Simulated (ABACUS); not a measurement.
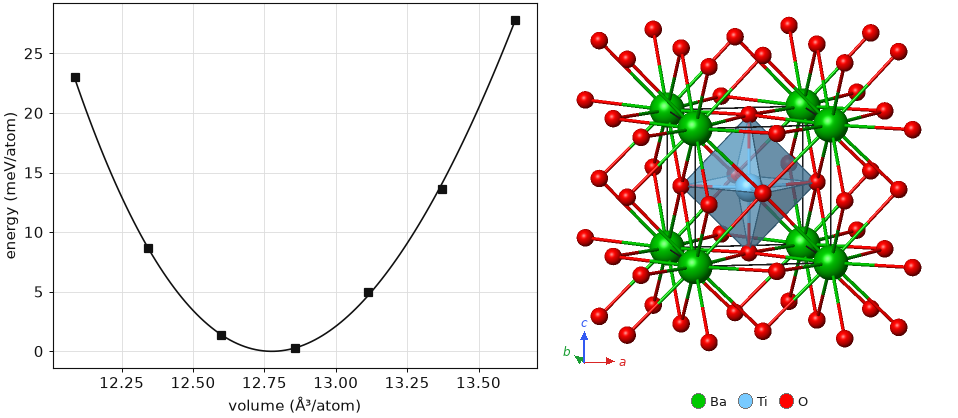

The picture above shows the energy against volume for BaTiO₃, space group P4mm (No. 99). The conventional cell is drawn beside the plot.

Cell as given: a = 4.000 Å, b = 4.000 Å, c = 4.018 Å, α = 90.00°, β = 90.00°, γ = 90.00°; 5 atoms.

How it was computed, with ABACUS 3.10.1: DFT in plane waves or numerical atomic orbitals with pseudopotentials, no spin polarisation; energies at scaled volumes of the given cell, shape and fractions fixed, counted from the fit's minimum, third-order Birch-Murnaghan fit. Level: r2SCAN.

```json
{"setting": "k mesh", "value": "4×4×4"}
{"setting": "occupations", "value": "Fermi–Dirac"}
{"setting": "smearing width", "value": "0.05 eV"}
{"setting": "potentials", "value": "SG15 ONCV 1.2 PBE"}
{"setting": "wave cutoff", "value": "1320 eV"}
{"setting": "density cutoff", "value": "5279 eV"}
{"setting": "program settings", "value": "basis pw"}
```

Tabulate the plotted points.

```csv
volume (Å³/atom),energy (meV/atom)
12.08,23.00
12.34,8.65
12.60,1.33
12.86,0.31
13.11,4.95
13.37,13.64
13.63,27.83
```

Note: the atomic fractions, and in a volume scan the shape, are frozen while scaling, which makes layered, chain and framework solids too stiff.

Time and hardware: 8 timed runs behind this (r2SCAN equation of state; inputs of 5 atoms) took 36 s to 4.9 min of wall time each (median 38 s), on 4 MPI ranks of Intel Xeon 6975P-C (Granite Rapids). Launch command: `OMP_NUM_THREADS=1 mpirun -np 4 abacus > log`. The hosts were shared with other jobs.
